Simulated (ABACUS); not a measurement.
# Geometry relaxation of Ta (part 2 of 2)

The same run, continued: Ta (Im-3m, 1 atom in the cell); Kohn-Sham DFT of a periodic cell, revTPSS, SG15 ONCV 1.2 PBE, no spin polarisation (ABACUS 3.10.1); cutoff 938.79 eV, 7×7×7 k-mesh, fermi-dirac of 0.05 eV. The structure derives from an entry of the Crystallography Open Database.

Geometry of the input (Å; fractional positions):
```
1.6513  1.6513  1.6513
-1.6513  1.6513  1.6513
-1.6513  -1.6513  1.6513
Ta 0.0000  0.0000  0.0000
```

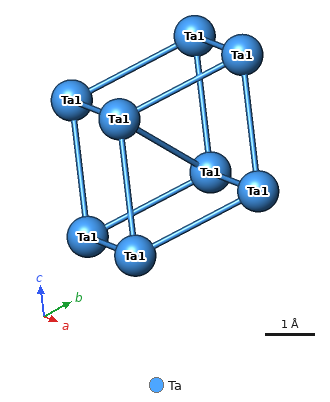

The geometry at step 2 of the log (ball-and-stick view of the cell of the calculation, seen slightly off an axis; atoms are numbered from 1 in the order of the input).

Log, continued
```
 charge density convergence is achieved
 final etot is -6749.4848801 eV
 EFERMI = 29.505586055 eV

 STATE ENERGY(eV) AND OCCUPATIONS    NSPIN == 1
[... levels at 5 further k points ...]

------------------------------------------------------------------------------------------
 TOTAL-FORCE (eV/Angstrom)
------------------------------------------------------------------------------------------
                       Ta1         0.0000000000         0.0000000000         0.0000000000
------------------------------------------------------------------------------------------

----------------------------------------------------------------
 TOTAL-STRESS (KBAR)
----------------------------------------------------------------
       -26.7702192345         0.0000000000         0.0000000000
         0.0000000000       -26.7702192345         0.0000000000
         0.0000000000         0.0000000000       -26.7702192345
----------------------------------------------------------------
 TOTAL-PRESSURE: -26.770219 KBAR

 Largest gradient in force is 0.000000 eV/A.
 Threshold is 0.005000 eV/A.

 Largest gradient in stress is 26.770219 kbar.
 Threshold is 0.200000 kbar.

 Relaxation is not converged yet!
DIRECT COORDINATES
    atom                   x                   y                   z     mag                  vx                  vy                  vz
taud_Ta1            0.0000000000        0.0000000000        0.0000000000  0.0000        0.0000000000        0.0000000000        0.0000000000

                          Volume (Bohr^3) = 116.135778
                             Volume (A^3) = 17.209526

 Lattice vectors: (Cartesian coordinate: in unit of a_0)
            +0.492477           +0.492477           +0.492477
            -0.492477           +0.492477           +0.492477
            -0.492477           -0.492477           +0.492477
 Reciprocal vectors: (Cartesian coordinate: in unit of 2 pi/a_0)
            +1.015276           -0.000000           +1.015276
            -1.015276           +1.015276           -0.000000
            +0.000000           -1.015276           +1.015276

 -------------------------------------------
 STEP OF RELAXATION : 2
 -------------------------------------------

[... set-up of the moved cell ...]

 PW ALGORITHM --------------- ION=   2  ELEC=   1--------------------------------
 Notice: Threshold on eigenvalues was too large.
 hsover_error=0.270000 > DRHO=0.000321
 Origin diag ethr = 0.010000
 New diag ethr = 0.000001

 Density error is 0.000065064290
                          Error Threshold = 0.000001189845
----------------------------------------------------------
     Energy           Rydberg                 eV
----------------------------------------------------------
 E_KohnSham     -496.0762035921      -6749.4630110609
 E_Harris       -495.9037210723      -6747.1162659865
 E_Fermi        2.2756144235         30.9613226110
----------------------------------------------------------

[... 3 further cycles ...]
 PW ALGORITHM --------------- ION=   2  ELEC=   5--------------------------------

 Density error is 0.000000003931
                          Error Threshold = 0.000000001199
----------------------------------------------------------
     Energy           Rydberg                 eV
----------------------------------------------------------
 E_KohnSham     -496.0769523226      -6749.4731980615
 E_KS(sigma->0) -496.0767476473      -6749.4704133117
 E_Harris       -496.0771669932      -6749.4761188049
 E_band         17.2253311659        234.3626537926
 E_one_elec     -118.8432625096      -1616.9455390406
 E_Hartree      94.3990895196        1284.3655034792
 E_xc           -40.0416472004       -544.7945592315
 E_Ewald        -431.5907227817      -5872.0930337690
 E_entropy(-TS) -0.0004093505        -0.0055694996
 E_descf        0.0000000000         0.0000000000
 E_exx          0.0000000000         0.0000000000
 E_Fermi        2.2770489176         30.9808399041
----------------------------------------------------------

 charge density convergence is achieved
 final etot is -6749.47319806148 eV
 EFERMI = 30.98083990412 eV

 STATE ENERGY(eV) AND OCCUPATIONS    NSPIN == 1
[... levels at 5 further k points ...]

------------------------------------------------------------------------------------------
 TOTAL-FORCE (eV/Angstrom)
------------------------------------------------------------------------------------------
                       Ta1         0.0000000000         0.0000000000         0.0000000000
------------------------------------------------------------------------------------------

----------------------------------------------------------------
 TOTAL-STRESS (KBAR)
----------------------------------------------------------------
        76.4480659371        -0.0000000000         0.0000000000
         0.0000000000        76.4480659371         0.0000000000
         0.0000000000         0.0000000000        76.4480659371
----------------------------------------------------------------
 TOTAL-PRESSURE: 76.448066 KBAR

 Largest gradient in force is 0.000000 eV/A.
 Threshold is 0.005000 eV/A.

 Largest gradient in stress is 76.448066 kbar.
 Threshold is 0.200000 kbar.

 Relaxation is not converged yet!
DIRECT COORDINATES
    atom                   x                   y                   z     mag                  vx                  vy                  vz
taud_Ta1            0.0000000000        0.0000000000        0.0000000000  0.0000        0.0000000000        0.0000000000        0.0000000000

                          Volume (Bohr^3) = 120.066937
                             Volume (A^3) = 17.792063

 Lattice vectors: (Cartesian coordinate: in unit of a_0)
            +0.497972           +0.497972           +0.497972
            -0.497972           +0.497972           +0.497972
            -0.497972           -0.497972           +0.497972
 Reciprocal vectors: (Cartesian coordinate: in unit of 2 pi/a_0)
            +1.004073           -0.000000           +1.004073
            -1.004073           +1.004073           -0.000000
            +0.000000           -1.004073           +1.004073

 -------------------------------------------
 STEP OF RELAXATION : 3
 -------------------------------------------

[... set-up of the moved cell ...]

 PW ALGORITHM --------------- ION=   3  ELEC=   1--------------------------------
 Notice: Threshold on eigenvalues was too large.
 hsover_error=0.270000 > DRHO=0.000473
 Origin diag ethr = 0.010000
 New diag ethr = 0.000002

 Density error is 0.000122470566
                          Error Threshold = 0.000001750863
----------------------------------------------------------
     Energy           Rydberg                 eV
----------------------------------------------------------
 E_KohnSham     -496.0775639435      -6749.4815195909
 E_Harris       -496.2755802487      -6752.1756696382
 E_Fermi        2.1987262795         29.9152057442
----------------------------------------------------------

[... 3 further cycles ...]
 PW ALGORITHM --------------- ION=   3  ELEC=   5--------------------------------

 Density error is 0.000000001852
                          Error Threshold = 0.000000000146
----------------------------------------------------------
     Energy           Rydberg                 eV
----------------------------------------------------------
 E_KohnSham     -496.0779462644      -6749.4867213335
 E_KS(sigma->0) -496.0777590703      -6749.4841744268
 E_Harris       -496.0773764179      -6749.4789681737
 E_band         14.9493550935        203.3964106976
 E_one_elec     -126.1254788083      -1716.0251747717
 E_Hartree      96.8701403457        1317.9858747613
 E_xc           -39.9941678391       -544.1485693806
 E_Ewald        -426.8280655744      -5807.2937581291
 E_entropy(-TS) -0.0003743882        -0.0050938134
 E_descf        0.0000000000         0.0000000000
 E_exx          0.0000000000         0.0000000000
 E_Fermi        2.1971608732         29.8939072980
----------------------------------------------------------

 charge density convergence is achieved
 final etot is -6749.48672133346 eV
 EFERMI = 29.89390729799 eV

 STATE ENERGY(eV) AND OCCUPATIONS    NSPIN == 1
[... levels at 5 further k points ...]

------------------------------------------------------------------------------------------
 TOTAL-FORCE (eV/Angstrom)
------------------------------------------------------------------------------------------
                       Ta1         0.0000000000         0.0000000000         0.0000000000
------------------------------------------------------------------------------------------

----------------------------------------------------------------
 TOTAL-STRESS (KBAR)
----------------------------------------------------------------
         0.2153144205        -0.0000000000         0.0000000000
         0.0000000000         0.2153144205         0.0000000000
        -0.0000000000         0.0000000000         0.2153144205
----------------------------------------------------------------
 TOTAL-PRESSURE: 0.215314 KBAR

 Largest gradient in force is 0.000000 eV/A.
 Threshold is 0.005000 eV/A.

 Largest gradient in stress is 0.215314 kbar.
 Threshold is 0.200000 kbar.

 Relaxation is not converged yet!
DIRECT COORDINATES
    atom                   x                   y                   z     mag                  vx                  vy                  vz
taud_Ta1            0.0000000000        0.0000000000        0.0000000000  0.0000        0.0000000000        0.0000000000        0.0000000000

                          Volume (Bohr^3) = 120.066937
                             Volume (A^3) = 17.792063

 Lattice vectors: (Cartesian coordinate: in unit of a_0)
            +0.497972           +0.497972           +0.497972
            -0.497972           +0.497972           +0.497972
            -0.497972           -0.497972           +0.497972
 Reciprocal vectors: (Cartesian coordinate: in unit of 2 pi/a_0)
            +1.004073           -0.000000           +1.004073
            -1.004073           +1.004073           -0.000000
            +0.000000           -1.004073           +1.004073

 -------------------------------------------
 STEP OF RELAXATION : 4
 -------------------------------------------

[... set-up of the moved cell ...]

 PW ALGORITHM --------------- ION=   4  ELEC=   1--------------------------------
 Notice: Threshold on eigenvalues was too large.
 hsover_error=0.270000 > DRHO=0.000014
 Origin diag ethr = 0.010000
 New diag ethr = 0.000000

 Density error is 0.000014621727
                          Error Threshold = 0.000000052705
----------------------------------------------------------
     Energy           Rydberg                 eV
----------------------------------------------------------
 E_KohnSham     -496.0779436823      -6749.4866862025
 E_Harris       -496.0190728969      -6748.6857080757
 E_Fermi        2.1966836103         29.8874138034
----------------------------------------------------------

[... 2 further cycles ...]
 PW ALGORITHM --------------- ION=   4  ELEC=   4--------------------------------

 Density error is 0.000000000786
                          Error Threshold = 0.000000000314
----------------------------------------------------------
     Energy           Rydberg                 eV
----------------------------------------------------------
 E_KohnSham     -496.0779462654      -6749.4867213468
 E_KS(sigma->0) -496.0777590683      -6749.4841743999
 E_Harris       -496.0777685934      -6749.4843039959
 E_band         14.9496145794        203.3999411841
 E_one_elec     -126.1252970052      -1716.0227012127
 E_Hartree      96.8699330741        1317.9830546864
 E_xc           -39.9941424327       -544.1482237089
 E_Ewald        -426.8280655074      -5807.2937572178
 E_entropy(-TS) -0.0003743942        -0.0050938938
 E_descf        0.0000000000         0.0000000000
 E_exx          0.0000000000         0.0000000000
 E_Fermi        2.1971634566         29.8939424469
----------------------------------------------------------

 charge density convergence is achieved
 final etot is -6749.48672134685 eV
 EFERMI = 29.89394244686 eV

 STATE ENERGY(eV) AND OCCUPATIONS    NSPIN == 1
 1/5 kpoint (Cartesian) = 0.00000 0.00000 0.00000 (1205 pws)
       1     -37.427563       0.005831
       2      -3.111944       0.005831
       3      -3.111944       0.005831
       4      -3.111944       0.005831
       5      11.415732       0.005831
       6      11.415732       0.005831
       7      11.415732       0.005831
       8      11.471935       0.005831
       9      11.471935       0.005831
      10      11.471935       0.005831
      11      11.507909       0.005831
      12      22.083093       0.005831
      13      30.796859       0.000000
      14      30.796859       0.000000
      15      30.796859       0.000000
      16      34.091427       0.000000
      17      34.091427       0.000000
      18      44.702032       0.000000

 2/5 kpoint (Cartesian) = 0.00000 0.14344 0.14344 (1177 pws)
       1     -37.405158       0.069971
       2      -3.356351       0.069971
       3      -3.187749       0.069971
       4      -3.113359       0.069971
       5      11.419638       0.069971
       6      11.424933       0.069971
       7      11.425866       0.069971
       8      11.462962       0.069971
       9      11.467398       0.069971
      10      11.469383       0.069971
      11      11.496711       0.069971
      12      22.961566       0.069971
      13      30.252377       0.000054
      14      30.534671       0.000000
      15      31.694956       0.000000
      16      33.468206       0.000000
      17      34.113978       0.000000
      18      45.355055       0.000000

 3/5 kpoint (Cartesian) = 0.00000 0.28688 0.28688 (1170 pws)
       1     -37.354516       0.069971
       2      -3.876776       0.069971
       3      -3.354774       0.069971
       4      -3.116706       0.069971
       5      11.424376       0.069971
       6      11.437329       0.069971
       7      11.444980       0.069971
       8      11.445922       0.069971
       9      11.456615       0.069971
      10      11.467812       0.069971
      11      11.486711       0.069971
      12      24.844872       0.069971
      13      29.240559       0.069971
      14      29.880677       0.039599
      15      33.656338       0.000000
      16      34.180754       0.000000
      17      34.385781       0.000000
      18      44.428932       0.000000

 4/5 kpoint (Cartesian) = 0.00000 0.43032 0.43032 (1170 pws)
       1     -37.313600       0.069971
       2      -4.269285       0.069971
       3      -3.485562       0.069971
       4      -3.119559       0.069971
       5      11.422942       0.069971
       6      11.423095       0.069971
       7      11.424031       0.069971
       8      11.463080       0.069971
       9      11.471758       0.069971
      10      11.476415       0.069971
      11      11.485359       0.069971
      12      25.600062       0.069971
      13      28.566766       0.069971
      14      31.119264       0.000000
      15      34.064892       0.000000
      16      34.916023       0.000000
      17      37.288111       0.000000
      18      42.169299       0.000000

 5/5 kpoint (Cartesian) = -0.14344 0.14344 0.28688 (1162 pws)
       1     -37.368616       0.139942
       2      -3.712420       0.139942
       3      -3.281307       0.139942
       4      -3.169479       0.139942
       5      11.426891       0.139942
       6      11.436392       0.139942
       7      11.441376       0.139942
       8      11.445186       0.139942
       9      11.463607       0.139942
      10      11.465514       0.139942
      11      11.484291       0.139942
      12      24.446235       0.139942
      13      29.637765       0.139113
      14      29.693633       0.137440
      15      33.040894       0.000000
      16      33.564505       0.000000
      17      34.602776       0.000000
      18      45.955051       0.000000

------------------------------------------------------------------------------------------
 TOTAL-FORCE (eV/Angstrom)
------------------------------------------------------------------------------------------
                       Ta1         0.0000000000         0.0000000000         0.0000000000
------------------------------------------------------------------------------------------

----------------------------------------------------------------
 TOTAL-STRESS (KBAR)
----------------------------------------------------------------
        -0.1116596809        -0.0000000000         0.0000000000
        -0.0000000000        -0.1116596809        -0.0000000000
         0.0000000000         0.0000000000        -0.1116596809
----------------------------------------------------------------
 TOTAL-PRESSURE: -0.111660 KBAR

 Largest gradient in force is 0.000000 eV/A.
 Threshold is 0.005000 eV/A.

 Largest gradient in stress is 0.111660 kbar.
 Threshold is 0.200000 kbar.

 Relaxation is converged!

 --------------------------------------------
 !FINAL_ETOT_IS -6749.4867213468460250 eV
 --------------------------------------------
```

Trajectory as extended XYZ (Å, eV, eV/Å), 4 frames, from step=0 to step=3
```
1
Lattice="1.6513 1.6513 1.6513 -1.6513 1.6513 1.6513 -1.6513 -1.6513 1.6513" Properties=species:S:1:pos:R:3:forces:R:3 step=0 energy=-6749.48488 pressure_GPa=-2.68
Ta    0.0000    0.0000    0.0000    0.0000   0.0000   0.0000
1
Lattice="1.6264 1.6264 1.6264 -1.6264 1.6264 1.6264 -1.6264 -1.6264 1.6264" Properties=species:S:1:pos:R:3:forces:R:3 step=1 energy=-6749.47320 pressure_GPa=7.64
Ta    0.0000    0.0000    0.0000    0.0000   0.0000   0.0000
1
Lattice="1.6446 1.6446 1.6446 -1.6446 1.6446 1.6446 -1.6446 -1.6446 1.6446" Properties=species:S:1:pos:R:3:forces:R:3 step=2 energy=-6749.48672 pressure_GPa=0.02
Ta    0.0000    0.0000    0.0000    0.0000   0.0000   0.0000
1
Lattice="1.6446 1.6446 1.6446 -1.6446 1.6446 1.6446 -1.6446 -1.6446 1.6446" Properties=species:S:1:pos:R:3:forces:R:3 step=3 energy=-6749.48672 pressure_GPa=-0.01
Ta    0.0000    0.0000    0.0000    0.0000   0.0000   0.0000
```

Results in brief

```csv
quantity,value
outcome,converged
space group (tolerance 0.01 Å),Im-3m (229)
electrons treated,27
free energy,−6749.4867 eV
Fermi energy,29.894 eV
gap on the k-point mesh,none (metallic)
pressure,−0.01 GPa
final volume,17.79 Å³
largest force (length of the vector) at the end,under 0.001 eV/Å
final cell,"a = 2.848 Å, b = 2.848 Å, c = 2.848 Å, α = 70.53°, β = 109.47°, γ = 70.53°"
```

Remarks

Spin–orbit coupling is left out, which matters for Ta.

Hardware used: 4 MPI ranks of Intel Xeon 6975P-C (Granite Rapids). The host was shared with other jobs.
